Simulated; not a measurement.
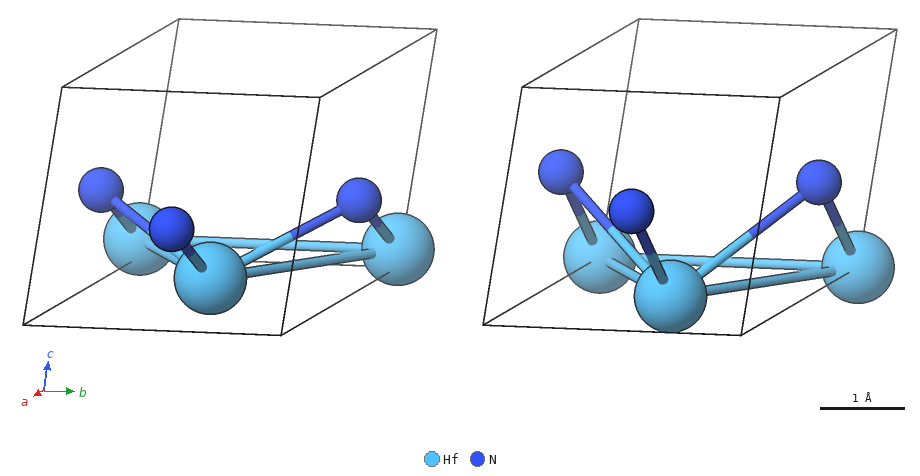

Two geometries of solid HfN (set up in P1), drawn at one scale. One is the start of a relaxation, the other its converged end. A ball-and-stick model of the larger cell on standard axes (2 times the calculation's cell), seen slightly off an axis.

The calculation used DFT PBEsol, scalar-relativistic, plane waves, PAW. Settings: plane-wave cutoff 420 eV; k-point mesh 14 × 14 × 14; occupations gaussian; smearing width 0.15 eV; no spin polarisation; cell and atoms relaxed; force threshold 0.01 eV/Å; at most 80 steps.

Which geometry has the lower energy?

The right one is the relaxed one. Over 5 accepted moves (6 points after the start) the energy falls by 573 meV per atom. The largest force component goes from 3.6 to 0.00016 eV/Å. The pressure goes from 24.98 to 0.05 GPa. The SCF was repeated once at an unchanged geometry on a basis and grid sized afresh for the cell, which shifted the energy by less than 0.05 meV per atom at most. The largest moves, 0.22 Å, are those of Hf and N atoms. Largest moves by element: Hf 0.22 Å, N 0.22 Å. The cell stays as it was. Among the contacts that change: Hf–N 2.584 → 2.251 Å, Hf–N 1.964 → 2.251 Å, Hf–N 2.519 → 2.251 Å, Hf–N 2.499 → 2.251 Å. Among the angles between lasting bonds that change: Hf–N–Hf 159.9° → 180.0°, Hf–N–Hf 160.6° → 180.0°, Hf–N–Hf 163.4° → 180.0°. Within 0.06 Å the space group is Cm at the start and Fm-3m at the end; at a tighter tolerance it can be lower. The run took 3.9 min on 2 threads of Arm Neoverse V2, on a shared host, peak memory 0.98 GiB.
